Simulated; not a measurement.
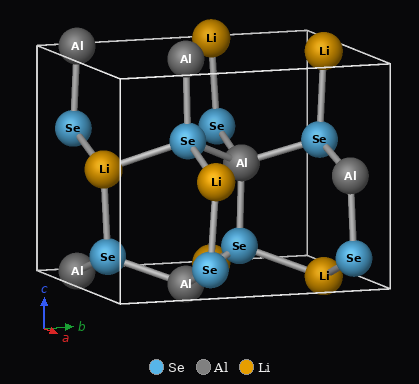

The image is a ball-and-stick drawing of a crystal, viewed slightly off an axis. One conventional unit cell is outlined, and atoms on its boundary appear in each equivalent place. Cell: a = 6.88 Å, b = 8.34 Å, c = 6.58 Å, α = 90.00°, β = 90.00°, γ = 90.00°.

Where the cell comes from: a measured structure from the Crystallography Open Database, scaled to 102.7 % of the listed volume. No relaxation was applied. It was the input of a calculation with the program.

> Caption:

It has the composition LiAlSe₂. Space group: Pna2_1 (No. 33). Lattice: primitive orthorhombic. The cell has 16 atoms, namely 4 Li, 4 Al, 8 Se. About every Se there are two Al and two Li in a distorted tetrahedral arrangement (about 2.4 Å to Al, 2.6 Å to Li). Each Al atom is coordinated by four Se in a tetrahedral arrangement at about 2.4 Å. Each Li atom is coordinated by four Se in a tetrahedral arrangement at about 2.6 Å. The bonds build a three-dimensional framework.

Computational set-up: DFT, PAW plane waves, r2SCAN, wavefunction cutoff 500 eV, a 4×3×4 mesh of k-points, Fermi-Dirac smearing of 0.1 eV, no spin polarisation.

> What is the band gap, if any?

An insulator at this level, with a gap of 3.73 eV on the k-mesh.

> Predict the Bader charges.

Li +0.89 e; Al +2.23 e; Se -1.56 e.

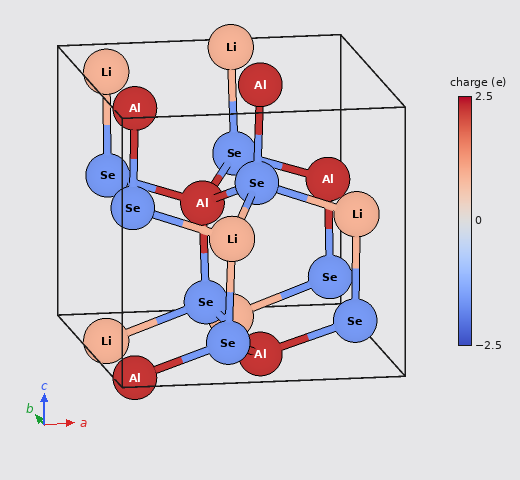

The atoms coloured by those charges. The run's cell of 16 atoms is drawn.

> Is this the optimised geometry for these settings?

No. The largest force is 0.10 eV/Å, on Se. The pressure is -0.7 GPa, so the cell would contract.

Run time: the run behind this (16 atoms in its input) took 4.8 min (wall time) on one thread (processor not recorded). The program was a development build.
